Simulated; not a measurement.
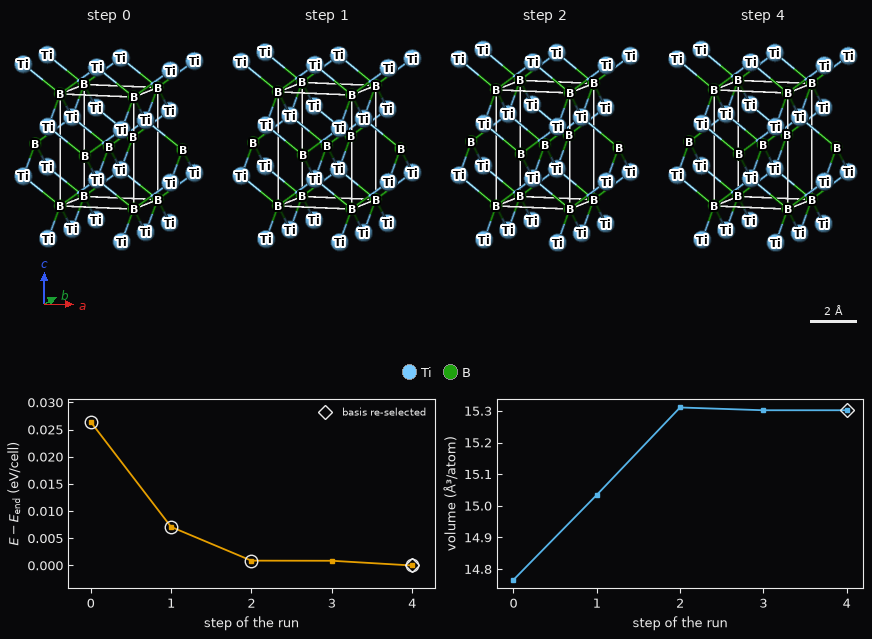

Frames of a relaxation of a crystal of TiB (set up in I-4m2), marked on the history of the run. Style: ball-and-stick. Shown: the cell of the calculation, slightly off an axis.

Case: biaxial strain in the a-b plane of -2.0 %; c and atoms relaxed.

All numbers below come from DFT r2SCAN, scalar-relativistic, plane waves, PAW.

The input:
```yaml
crystal:
  lattice:
    - [2.4271863134, 2.4271863134, 0.0]
    - [-2.4271863134, 2.4271863134, 0.0]
    - [0.0, 0.0, 5.0128827533]
  atoms:
    - { symbol: Ti, position: [0.5, 0.0, 0.25] }
    - { symbol: Ti, position: [0.0, 0.5, 0.75] }
    - { symbol: B, position: [0.0, 0.0, 0.0] }
    - { symbol: B, position: [0.5, 0.5, 0.5] }
basis:
  ecutwfc: 500
kpoints:
  mp_grid: { grid: [16, 16, 10] }
hamiltonian:
  xc: r2scan
scf:
  occupations: { method: gaussian, width: 0.1 }
output:
  forces: true
  stress: true
  eigenvalues: true
relax:
  adjacent_minimum: "off"
  f_tol: 0.008
  max_steps: 40
  cell: { stress_tol: 0.015, fix: [a, b, gamma] }
```

Launched with:
```bash
dft run input.yaml --threads 1 --pin off --max-ram 2560MiB --backend cpu --events-out ev --progress --plain --runs-dir out
```

What happens along the run?

Answer. After 3 accepted moves (4 points after the start) the energy has fallen by 26.4 meV per cell of the calculation. All forces vanish by symmetry, so only the cell relaxes. Pressure: 3.10 GPa at the start and −0.96 GPa at the end. The SCF was repeated once at an unchanged geometry on a basis and grid sized afresh for the cell, which shifted the energy by 0.9 meV per cell of the calculation at most. The atoms keep their places relative to the cell (all moves are under 0.005 Å). Cell: a = b unchanged at 3.433 Å, c 5.013 → 5.195 Å (+3.6 %). Volume +3.6 %. Some distances before and after: Ti1–B3 2.125 → 2.152 Å. The space group stays I-4m2 (No. 119). Energy changes below include the shifts from bases selected anew. From step 0 to 1: volume +1.8 %, energy −19.3 meV per cell of the calculation. From step 1 to 2: volume +1.8 %, energy −6.2 meV per cell of the calculation. From step 2 to 4: energy −0.9 meV per cell of the calculation.

Time and hardware: the r2SCAN cell relaxation behind this (4 atoms in its input) took 6.4 min on one thread of Arm Neoverse V1, with a peak memory of 0.69 GiB. The host was shared with other jobs. The program was a development build.
